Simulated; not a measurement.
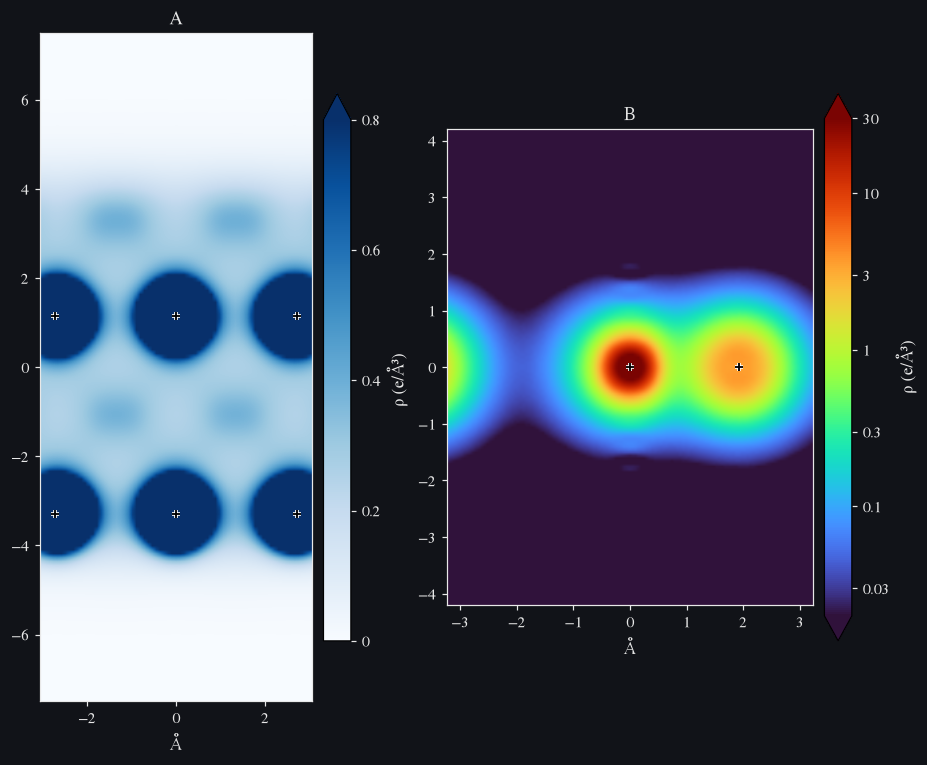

The valence electron density of 2 systems, each on a plane through atoms (crosses mark nuclei in the plane).

These are results of DFT PBE+D3(BJ), scalar-relativistic, plane waves, PAW, not measurements.

System 1: GaN (slab), the (110) plane of the calculation cell, a cut from vacuum to vacuum. Changed on purpose from its base cell (biaxial strain +0.040, atoms relaxed).

```cif
data_structure
_symmetry_space_group_name_H-M 'P 1'
_symmetry_Int_Tables_number 1
_cell_length_a 3.3347
_cell_length_b 3.3347
_cell_length_c 28.0000
_cell_angle_alpha 90.000
_cell_angle_beta 90.000
_cell_angle_gamma 120.000
_cell_volume 269.66
loop_
_atom_site_label
_atom_site_type_symbol
_atom_site_fract_x
_atom_site_fract_y
_atom_site_fract_z
_atom_site_occupancy
Ga1 Ga 0.33333 0.66667 0.50000 1
N1 N 0.66667 0.33333 0.50000 1
```

System 2: Mo (slab), the (100) plane of the calculation cell, a cut from vacuum to vacuum. Relaxed with some atoms or directions held in place (force components of up to 0.5 eV/Å remain); computed without spin polarisation.

```
CELL_PARAMETERS angstrom
5.42169 0.00000 0.00000
-1.80723 5.11162 0.00000
0.00000 0.00000 23.64019
ATOMIC_POSITIONS crystal
Mo 0.25000 0.25000 0.35956
Mo 0.25000 0.75000 0.35956
Mo 0.75000 0.25000 0.35956
Mo 0.75000 0.75000 0.35956
Mo 0.50000 0.50000 0.45319
Mo 0.50000 0.00000 0.45319
Mo 0.00000 0.50000 0.45319
Mo 0.00000 0.00000 0.45319
Mo 0.75000 0.75000 0.54726
Mo 0.75000 0.25000 0.54726
Mo 0.25000 0.75000 0.54726
Mo 0.25000 0.25000 0.54726
Mo 0.00000 0.00000 0.63791
Mo 0.00000 0.50000 0.63791
Mo 0.50000 0.00000 0.63791
Mo 0.50000 0.50000 0.63791
```

Q: Which map belongs to which system?

A: Panel A is system 2, Mo: the plane holds Mo. Mo–Mo (2.71 Å): ρ at the midpoint is about 0.39 e/Å³. Panel B is system 1, GaN: the plane holds Ga and N. Ga–N (1.93 Å): ρ at the midpoint is about 0.77 e/Å³.

Of two timed runs behind this (PBE+D3(BJ) relaxation; inputs of 2 to 16 atoms), the shorter took 20 s of wall time and the longer 5.4 min, on 1 to 2 threads of AMD EPYC 7R43 (Zen 3). Launch command of the longer: `dft run input.yaml --threads 2 --pin off --max-ram 5120MiB --backend cpu --events-out ev --progress --plain --runs-dir out`. The hosts were shared, and the program was a development build.
